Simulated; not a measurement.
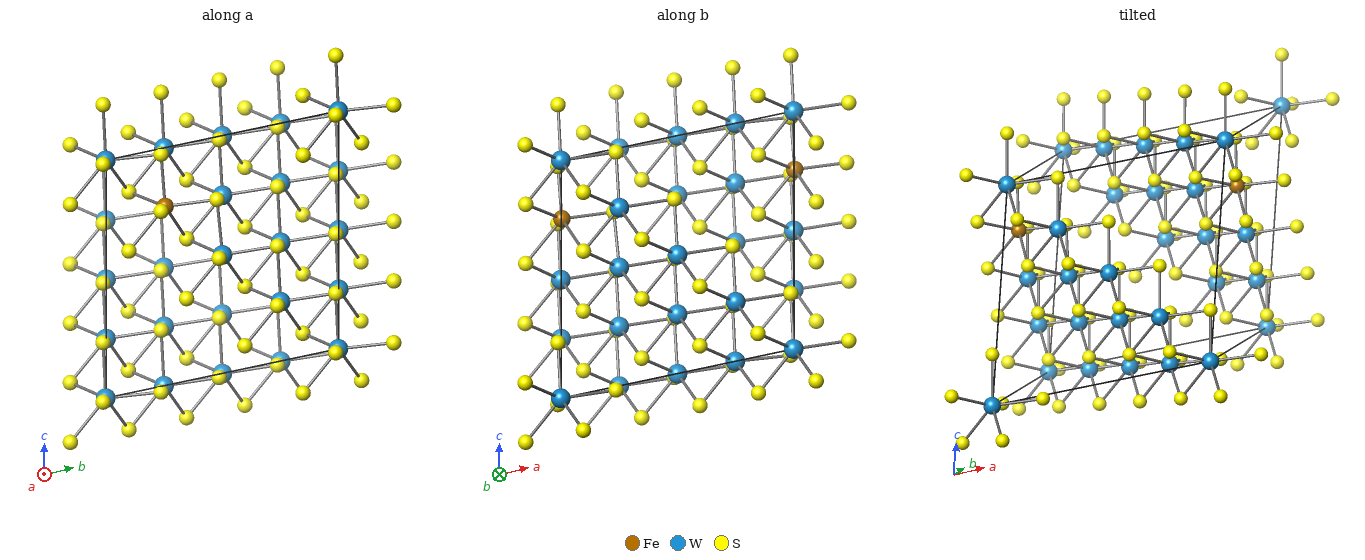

The figure gives a ball-and-stick picture of the atoms, viewed along the a axis, along the b axis and slightly off an axis. The simulation cell is drawn as a box. A few atoms beyond the faces are included.

The composition is FeW15S32.

Q: What is the coordination of W?

A: Six S in a trigonal prismatic arrangement. Some metal-metal contacts may not be counted.

Q: Describe the coordination of Fe.

A: Each Fe has six S in a distorted trigonal prismatic arrangement. Some metal-metal contacts may not be counted.

Q: Is the bonded network molecular, chain-like, layered or three-dimensional?

A: The contacts within bonding distance build FeW15S32 layers parallel to (111).

Starting structure: a structure listed in the Materials Project, repeated into a supercell with a point defect put in. The atoms were relaxed in a fixed cell with DFT PBE, scalar-relativistic, plane waves, PAW.
